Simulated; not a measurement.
**Geometry relaxation, with input and output: Zn$_{17}$CdO$_{18}$ (charge +1) (part 1 of 4)**

- system: Zn$_{17}$CdO$_{18}$ (defect cell, 36 atoms in the cell, total charge +1)
- method: DFT PBE, scalar-relativistic, plane waves, PAW, spin-polarised

The structure derives from a Materials Project entry. It belongs to a series of runs on one base structure; here: Cd on a Zn site (b), charge +1, atoms relaxed at the host's cell. Figures and captions count atoms from 1; the log counts them from 0 in places.

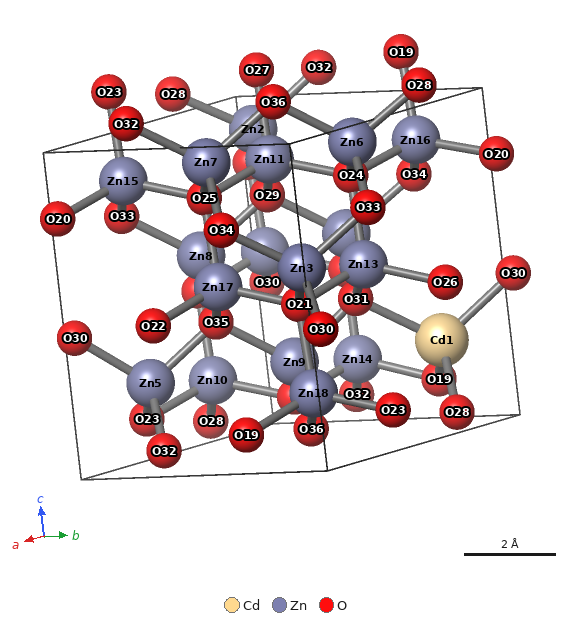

The starting structure (ball-and-stick view of the cell of the calculation, seen at an oblique angle; bonded neighbours outside the cell are drawn too; atoms are numbered from 1 in the order of the input). An atom can appear more than once, as a periodic image. Near neighbours in the periodic cell (some may lie outside the picture): Cd has 4 O at 2.16 to 2.18 Å; Zn has 4 O at 1.95 to 2.02 Å; O has 1 Cd at 2.16 to 2.18 Å and 3 Zn at 1.95 to 2.01 Å; O has 4 Zn at 1.98 to 2.02 Å.

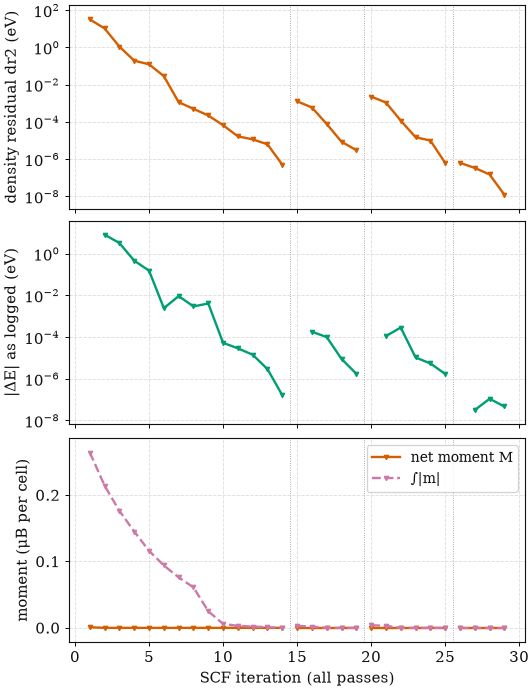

Convergence of the self-consistent field: density residual dr2, size of the energy change and magnetic moment against the SCF iteration. The dotted lines part the SCF passes of the relaxation: geometry steps, rejected trials and re-solves on a re-selected basis. The passes take 14, 5, 6 and 4 iterations. The net moment stays at 0.0 μB per cell, and ∫|m| falls to zero.

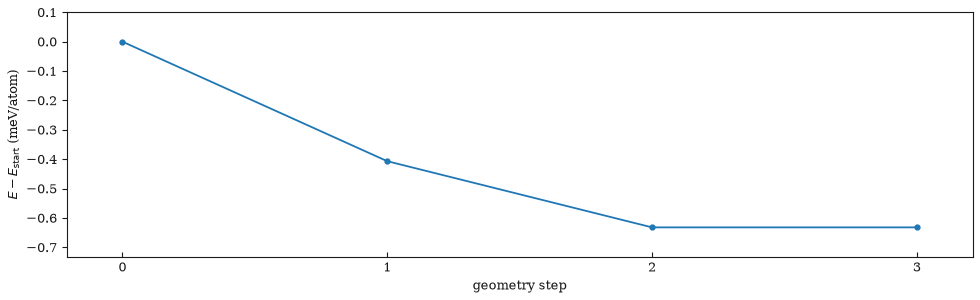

Progress of the relaxation, step by step (the first geometry is step 0 here and step 1 in the log).

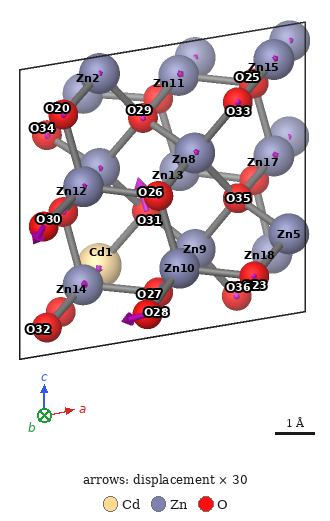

The starting structure with the displacements as pink arrows, magnified 30 times (ball-and-stick view of the cell of the calculation, along the b axis). Over 3 geometry steps the energy falls by 0.6 meV per atom. Largest force component: 0.32 eV/Å at the start, 0.017 eV/Å at the end. O19 moves most: 0.033 Å. Largest moves by element: O 0.033 Å, Cd 0.008 Å, Zn 0.006 Å. The cell stays as it was. Distances before and after: Zn18–O19 2.008 → 1.980 Å, Zn2–O28 1.999 → 1.970 Å, Zn6–O28 1.948 → 1.970 Å, Cd1–O19 2.171 → 2.193 Å. (Atoms are counted from 1 in the order of the input.)

The input that produced these results follows, with the program's output.

Input file:
```yaml
crystal:
  lattice:
    - [-4.9190861938, -2.8400357381, -5.2932332175]
    - [1.0e-10, 5.6800714763, -5.2932332175]
    - [4.9190861938, -2.8400357382, -5.2932332175]
  atoms:
    - { symbol: Cd, position: [0.2776698862, 0.9424140557, 0.2776932941], spin: 0.2 }
    - { symbol: Zn, position: [0.279116482, 0.2792955465, 0.9411998293] }
    - { symbol: Zn, position: [0.9420411919, 0.9443527997, 0.6131749586] }
    - { symbol: Zn, position: [0.2791127087, 0.6072753898, 0.6131934136] }
    - { symbol: Zn, position: [0.9420654425, 0.2792501223, 0.2782830874] }
    - { symbol: Zn, position: [0.6140218407, 0.9443472644, 0.9411687315] }
    - { symbol: Zn, position: [0.9453680821, 0.6106048467, 0.9445169819] }
    - { symbol: Zn, position: [0.6125289175, 0.2777341974, 0.6116837555] }
    - { symbol: Zn, position: [0.6140424403, 0.6072484141, 0.2782678657] }
    - { symbol: Zn, position: [0.5602866948, 0.2254985053, 0.2225399818] }
    - { symbol: Zn, position: [0.5567308588, 0.5550642443, 0.8890023852] }
    - { symbol: Zn, position: [0.2234047942, 0.2255075865, 0.559441711] }
    - { symbol: Zn, position: [0.5602747861, 0.8886116048, 0.55941673] }
    - { symbol: Zn, position: [0.2216553274, 0.548408436, 0.2207965982] }
    - { symbol: Zn, position: [0.8898459909, 0.2219541296, 0.8890093284] }
    - { symbol: Zn, position: [0.2216313908, 0.8868835529, 0.8823163407] }
    - { symbol: Zn, position: [0.8898628968, 0.5550770077, 0.5558776032] }
    - { symbol: Zn, position: [0.8831603506, 0.8868692938, 0.2207829158] }
    - { symbol: O, position: [0.1433426316, 0.804371796, 0.1399673957], spin: 0.2 }
    - { symbol: O, position: [0.1524439448, 0.1498826228, 0.8202487768] }
    - { symbol: O, position: [0.8210912274, 0.8176648031, 0.483782771] }
    - { symbol: O, position: [0.152447468, 0.4863145419, 0.4837952345] }
    - { symbol: O, position: [0.8210944435, 0.1498692442, 0.1515896243] }
    - { symbol: O, position: [0.4846308735, 0.8176463342, 0.8202255798] }
    - { symbol: O, position: [0.8188805555, 0.4841232184, 0.8180464478] }
    - { symbol: O, position: [0.4853289915, 0.1505385352, 0.4844704814] }
    - { symbol: O, position: [0.4846468836, 0.4863103414, 0.1515717136] }
    - { symbol: O, position: [0.4470857279, 0.1060866021, 0.0819766285], spin: 0.2 }
    - { symbol: O, position: [0.4314840166, 0.42864439, 0.7625556959] }
    - { symbol: O, position: [0.0838063829, 0.1067188433, 0.4448994062], spin: 0.2 }
    - { symbol: O, position: [0.4450033254, 0.747795236, 0.4387519184], spin: 0.2 }
    - { symbol: O, position: [0.0949052673, 0.424978224, 0.0940675199] }
    - { symbol: O, position: [0.7634133982, 0.0967054713, 0.7625687837] }
    - { symbol: O, position: [0.0949046224, 0.7601393376, 0.7588807994] }
    - { symbol: O, position: [0.763414756, 0.4286334093, 0.4306342981] }
    - { symbol: O, position: [0.7597106363, 0.7601380084, 0.0940518653] }
  host:
    lattice:
      - [3.2793907959, 0.0, 0.0]
      - [-1.6396953979, 2.8400357382, 0.0]
      - [0.0, 0.0, 5.2932332175]
    atoms:
      - { symbol: Zn, position: [0.6666666667, 0.3333333333, 0.5006044103] }
      - { symbol: Zn, position: [0.3333333333, 0.6666666667, 0.0006044103] }
      - { symbol: O, position: [0.6666666667, 0.3333333333, 0.8797055897] }
      - { symbol: O, position: [0.3333333333, 0.6666666667, 0.3797055897] }
total_charge: 1
basis:
  ecutwfc: 420
  xc_grid: 2
kpoints:
  mp_grid: { grid: [2, 2, 2], shift: [0.5, 0.5, 0.5] }
hamiltonian:
  xc: pbe
scf:
  occupations: { method: gaussian, width: 0.01 }
output:
  forces: true
  stress: false
  eigenvalues: true
  populations: true
  charged_corrections:
    defect_position: [0.27757631, 0.94424297, 0.27757631]
    epsilon: [[10.5527, 0.0, 0.0], [0.0, 10.5527, 0.0], [0.0, 0.0, 11.5861]]
magnetization:
  spin_polarized: true
relax:
  adjacent_minimum: "off"
  f_tol: 0.025
  max_steps: 45
```

Run as:
```bash
dft run input.yaml --threads 4 --pin off --max-ram 10240MiB --backend cpu --events-out ev --progress --plain --runs-dir out
```

Log:
```
Engine: dft, aarch64-unknown-linux-gnu
Pseudopotentials: kind: paw
Pseudopotential: Cd, paw, valence charge 20, recommended cutoff 420 eV (normal), Cd.paw
Pseudopotential: Zn, paw, valence charge 12, recommended cutoff 420 eV (normal), Zn.paw
Pseudopotential: O, paw, valence charge 6, recommended cutoff 420 eV (normal), O.paw
Functional definition: PBE
  parameter kappa = 0.804
  parameter beta = 0.06672455060314922
  exchange = pbe_x(kappa = kappa, mu = beta*pi^2/3)
  correlation = pbe_c(beta = beta)
Crystal: 36 atoms, lattice volume = 443.691 Å³
Basis set: ecut = 420 eV, 8645 PW (Γ), exchange–correlation on 108×108×108 points (8 copies of the dense FFT grid, shifted against one another)
Bands: 202, of which v1, the nominal top of the filled ones, is band 166 counted from 1 (165 counted from 0)
Symmetry: 1 space group operations
Space group: P1 (ITA 1), of the structure as read, at distance tolerance 7.6e-5 Å
Magnetic group: BNS 1.1 (UNI 1), of the structure as read, at distance tolerance 7.6e-5 Å
k-points: 4 of 8 (time reversal used)
Non-local potential: Cd, projectors of the file, l = 0: 3, l = 1: 2, l = 2: 2, l = 3: 1
Non-local potential: Zn, projectors of the file, l = 0: 2, l = 1: 2, l = 2: 3, l = 3: 1
Non-local potential: O, projectors of the file, l = 0: 2, l = 1: 2, l = 2: 1
PAW form: soft (Blöchl's): semilocal exchange-correlation on the pseudo side does not see the compensation charge
PAW one-centre angular grid: Cd, 590 points (default); XC on 64 Gauss nodes
PAW one-centre angular grid: Zn, 590 points (default); XC on 64 Gauss nodes
PAW one-centre angular grid: O, 110 points (default); XC on 64 Gauss nodes
Initial density: superposition of atomic densities (chi_scale 0.1, normalization cell, long waves kept (reshape's long-wave potential 0.19 eV rms))
Starting moments: Σ|m| = 1 μB on 5 of 36 sites
Initial wavefunctions: pseudopotential atomic-orbital guess
Functional: x = pbe(κ = 0.804, μ = 0.2195149727645171), c = pbe(β = 0.06672455060314922)
SCF iter   1: F=—  HF=-74916.085645 eV  |F-HF|=—  |Δ(HF+E_count)|=         —  Δρ=5.59e-2 (↑5.45e-2 ↓5.59e-2)  dr2=3.17e1  dr2_m=1.27e-1  M=0.001 μB ∫|m|=0.264 μB  β_m=0.30  ethr=3.10e-3  ⟨swp⟩=5.8  Hψ=5721  notcnv=0  defer=10
preconditioner: auto → Resta (q_TF=auto, 2.598 Å⁻¹)  ε∞=6.2  [insulator: Δε(μ)=0.044 eV  Ē_g=13.832 eV  σ=0.010 eV  W_gap=1.00  n_scr=130 (ndim 8)  ℏωp=31.7 eV  f_vac=0.001  D(μ)=0.39/eV (n_scr^D=0)  ε∞_Penn≈6.2]
spin=Collinear: Resta preconditioning applied to the charge; magnetization (m = ρ↑ − ρ↓) channel mixes plain (no charge-response kernel on spin).
SCF iter   2: F=—  HF=-74908.049137 eV  |F-HF|=—  |Δ(HF+E_count)|=    8.04e0  Δρ=2.98e-2 (↑2.86e-2 ↓2.98e-2)  dr2=1.03e1  dr2_m=6.95e-2  M=0.000 μB ∫|m|=0.214 μB  β_m=0.30  ethr=3.10e-3  ⟨swp⟩=2.1  Hψ=3058  notcnv=0  defer=248
SCF iter   3: F=—  HF=-74904.860796 eV  |F-HF|=—  |Δ(HF+E_count)|=    3.19e0  Δρ=8.11e-3 (↑8.02e-3 ↓8.11e-3)  dr2=1.09e0  dr2_m=3.82e-2  M=0.000 μB ∫|m|=0.176 μB  β_m=0.30  ethr=3.10e-3  ⟨swp⟩=2.4  Hψ=3165  notcnv=0  defer=246
SCF iter   4: F=—  HF=-74904.406098 eV  |F-HF|=—  |Δ(HF+E_count)|=   4.55e-1  Δρ=5.08e-3 (↑5.08e-3 ↓3.88e-3)  dr2=1.92e-1  dr2_m=2.12e-2  M=0.000 μB ∫|m|=0.145 μB  β_m=0.30  ethr=3.28e-4  ⟨swp⟩=2.2  Hψ=2570  notcnv=0  defer=246
SCF iter   5: F=—  HF=-74904.556996 eV  |F-HF|=—  |Δ(HF+E_count)|=   1.51e-1  Δρ=4.33e-3 (↑4.33e-3 ↓4.30e-3)  dr2=1.23e-1  dr2_m=1.22e-2  M=0.000 μB ∫|m|=0.116 μB  β_m=0.30  ethr=5.80e-5  ⟨swp⟩=2.0  Hψ=3234  notcnv=0  defer=246
SCF iter   6: F=—  HF=-74904.554586 eV  |F-HF|=—  |Δ(HF+E_count)|=   2.41e-3  Δρ=2.36e-3 (↑2.13e-3 ↓2.36e-3)  dr2=2.84e-2  dr2_m=7.11e-3  M=0.000 μB ∫|m|=0.094 μB  β_m=0.30  ethr=3.71e-5  ⟨swp⟩=2.0  Hψ=2648  notcnv=0  defer=246
SCF iter   7: F=—  HF=-74904.545478 eV  |F-HF|=—  |Δ(HF+E_count)|=   9.11e-3  Δρ=1.15e-3 (↑1.15e-3 ↓9.68e-4)  dr2=1.13e-3  dr2_m=4.18e-3  M=0.000 μB ∫|m|=0.076 μB  β_m=0.30  ethr=8.57e-6  ⟨swp⟩=3.0  Hψ=2751  notcnv=0  defer=246
Mixer restart at iter 7: flushing history
spin-set hold released at iteration 7 (site moments contracting): the magnetisation degrees of freedom join the quasi-Newton model from the next iteration; the mixer history was flushed
SCF iter   8: F=—  HF=-74904.548394 eV  |F-HF|=—  |Δ(HF+E_count)|=   2.92e-3  Δρ=8.66e-4 (↑8.66e-4 ↓7.95e-4)  dr2=4.99e-4  dr2_m=2.49e-3  M=0.000 μB ∫|m|=0.061 μB  β_m=0.60  ethr=3.42e-7  ⟨swp⟩=2.0  Hψ=2606  notcnv=0  defer=246
SCF iter   9: F=—  HF=-74904.552430 eV  |F-HF|=—  |Δ(HF+E_count)|=   4.04e-3  Δρ=3.08e-4 (↑3.08e-4 ↓2.75e-4)  dr2=2.19e-4  dr2_m=2.88e-4  M=0.000 μB ∫|m|=0.025 μB  β_m=0.59  ethr=1.51e-7  ⟨swp⟩=2.0  Hψ=2736  notcnv=0  defer=246
SCF iter  10: F=—  HF=-74904.552483 eV  |F-HF|=—  |Δ(HF+E_count)|=   5.25e-5  Δρ=7.76e-5 (↑7.06e-5 ↓7.76e-5)  dr2=6.59e-5  dr2_m=9.05e-6  M=0.000 μB ∫|m|=0.006 μB  β_m=0.68  ethr=6.63e-8  ⟨swp⟩=2.0  Hψ=2666  notcnv=0  defer=246
SCF iter  11: F=—  HF=-74904.552511 eV  |F-HF|=—  |Δ(HF+E_count)|=   2.85e-5  Δρ=3.92e-5 (↑3.92e-5 ↓3.60e-5)  dr2=1.66e-5  dr2_m=2.08e-6  M=0.000 μB ∫|m|=0.003 μB  β_m=0.78  ethr=1.99e-8  ⟨swp⟩=2.0  Hψ=2492  notcnv=0  defer=246
SCF iter  12: F=—  HF=-74904.552525 eV  |F-HF|=—  |Δ(HF+E_count)|=   1.41e-5  Δρ=3.23e-5 (↑2.85e-5 ↓3.23e-5)  dr2=1.14e-5  dr2_m=6.90e-7  M=0.000 μB ∫|m|=0.002 μB  β_m=0.82  ethr=4.72e-9  ⟨swp⟩=11.5  Hψ=9042  notcnv=0
SCF iter  13: F=—  HF=-74904.552528 eV  |F-HF|=—  |Δ(HF+E_count)|=   2.87e-6  Δρ=2.34e-5 (↑2.34e-5 ↓1.81e-5)  dr2=6.19e-6  dr2_m=1.12e-7  M=0.000 μB ∫|m|=0.001 μB  β_m=0.70  ethr=3.46e-9  ⟨swp⟩=4.2  Hψ=5401  notcnv=0
SCF iter  14: F=-74904.552528 eV  HF=-74904.552528 eV  |F-HF|=1.02e-7  |Δ(HF+E_count)|=   1.61e-7  Δρ=6.13e-6 (↑6.13e-6 ↓5.69e-6)  dr2=4.98e-7  dr2_m=9.36e-9  M=0.000 μB ∫|m|=0.000 μB  ethr=1.87e-9  ⟨swp⟩=4.0  Hψ=5019  notcnv=0
WARN: the starting moments were not kept: the SCF closed with an absolute magnetisation of 2.1e-4 μB, where they sum to 1 μB in size (5 sites). That is at most 0.1 of that sum. Measured as dr2_m measures the in/out step, that magnetisation stands 3.1e-9 eV from none, at or under the dr2_threshold of 1.6e-5 eV: it is no larger than a step whose dr2_m would equal this threshold. The system may hold no moment; this SCF shows only that its start led to no more than that. To try another start: raise the starting moments (crystal.atoms[].spin, magnetization.per_species, magnetization.initial_magnetization, or on a non-collinear deck that types none of these the spinor_matrix: blocks that start its atoms; where the total moment is fixed, keep their sum and leave initial_magnetization as it is; typed ones take the place of any that the run laid by itself, positive ones on a crystal's lanthanoids without a Hubbard term where scf.initial_density.shell_occupations: [] is typed) or, if the notice of its spin-set hold's release reads "site moments contracting" or "site moments show no strong build", lengthen the hold (scf.mixing.spin_hold: { on: { confirm: 4 } }). Each may lead to a state that holds a moment. A second SCF, from the converged charge density, with the starting moments and any scf.initial_density.shell_occupations laid on it anew, would have followed, and was not run: the deck does not ask for one (magnetization.retry_lost_moments is false, the default). To let it run, set magnetization.retry_lost_moments: true and run the deck again, where that key's refused combinations let it; where memory then withholds it, that run's warning says so.
SCF 1 converged in 14 iterations: F = -74904.552528 eV  dr2 = 4.98e-7
  greatest PAW one-centre occupation: 1.000 electrons in one spin orbital (limit 2), on the Cd atom at site 0 (counted from 0), in its partial waves of l = 0
relax step   1: F+E_penalty+E_count = -74904.55252785 eV  Δ(F+E_penalty+E_count) = +0.000e0 eV  max|allowed force component| = 3.235e-1 eV/Å  Δτ_max = 0.0000 Å  (14 SCF iters, dr2 threshold 1.56e-5 eV, accepted)
Initial density: handed on by an earlier stage of this run
Starting moments: Σ|m| = 1 μB on 5 of 36 sites; this step starts from the density that it was given
Initial wavefunctions: those handed on with the density
iter 1 solved again at ethr=3.62e-7 eV; its pass at ethr=3.10e-3 eV (dr2=1.20e-3 eV) is discarded
SCF iter   1: F=—  HF=-74904.567459 eV  |F-HF|=—  |Δ(HF+E_count)|=         —  Δρ=4.68e-4 (↑4.68e-4 ↓3.84e-4)  dr2=1.27e-3  dr2_m=9.71e-5  M=0.000 μB ∫|m|=0.003 μB  β_m=0.30  ethr=3.62e-7  ⟨swp⟩=2.2  Hψ=4991  notcnv=0  defer=242
preconditioner: auto → Resta (q_TF=auto, 2.598 Å⁻¹)  ε∞=7.5  [insulator: Δε(μ)=0.087 eV  Ē_g=12.458 eV  σ=0.010 eV  W_gap=1.00  n_scr=130 (ndim 8)  ℏωp=31.7 eV  f_vac=0.045  D(μ)=0.00/eV (n_scr^D=0)  ε∞_Penn≈7.5]
spin=Collinear: Resta preconditioning applied to the charge; magnetization (m = ρ↑ − ρ↓) channel mixes plain (no charge-response kernel on spin).
SCF iter   2: F=—  HF=-74904.567280 eV  |F-HF|=—  |Δ(HF+E_count)|=   1.79e-4  Δρ=3.27e-4 (↑3.27e-4 ↓2.66e-4)  dr2=5.87e-4  dr2_m=5.34e-5  M=0.000 μB ∫|m|=0.002 μB  β_m=0.61  ethr=3.62e-7  ⟨swp⟩=2.0  Hψ=1414  notcnv=0  defer=242
SCF iter   3: F=—  HF=-74904.567181 eV  |F-HF|=—  |Δ(HF+E_count)|=   9.87e-5  Δρ=7.74e-5 (↑7.74e-5 ↓7.35e-5)  dr2=7.63e-5  dr2_m=1.48e-6  M=0.000 μB ∫|m|=0.000 μB  β_m=0.55  ethr=1.77e-7  ⟨swp⟩=2.0  Hψ=2675  notcnv=0  defer=242
SCF iter   4: F=—  HF=-74904.567173 eV  |F-HF|=—  |Δ(HF+E_count)|=   8.89e-6  Δρ=2.28e-5 (↑2.19e-5 ↓2.28e-5)  dr2=8.51e-6  dr2_m=2.25e-7  M=0.000 μB ∫|m|=0.000 μB  β_m=0.77  ethr=2.30e-8  ⟨swp⟩=2.0  Hψ=2576  notcnv=0  defer=242
SCF iter   5: F=-74904.567172 eV  HF=-74904.567174 eV  |F-HF|=2.62e-6  |Δ(HF+E_count)|=   1.72e-6  Δρ=1.34e-5 (↑1.34e-5 ↓1.34e-5)  dr2=3.00e-6  dr2_m=1.92e-9  M=0.000 μB ∫|m|=0.000 μB  ethr=1.98e-9  ⟨swp⟩=9.2  Hψ=6625  notcnv=0
the starting moments were not kept: the SCF closed with an absolute magnetisation of 3.5e-5 μB, where they sum to 1 μB in size (5 sites). That is at most 0.1 of that sum. Measured as dr2_m measures the in/out step, that magnetisation stands 1.1e-10 eV from none, at or under the dr2_threshold of 6.5e-6 eV: it is no larger than a step whose dr2_m would equal this threshold.
SCF 2 converged in 5 iterations: F = -74904.567172 eV  dr2 = 3.00e-6
relax step   2: F+E_penalty+E_count = -74904.56717171 eV  Δ(F+E_penalty+E_count) = -1.464e-2 eV  max|allowed force component| = 2.029e-1 eV/Å  Δτ_max = 0.0177 Å  (5 SCF iters, dr2 threshold 6.54e-6 eV, accepted)
```

Run time: the PBE relaxation behind this (36 atoms in its input) took 2.5 min of wall time on 4 threads of Arm Neoverse V2, with a peak memory of 2.1 GiB. The machine was shared, so the time is rough. The program was a development build.
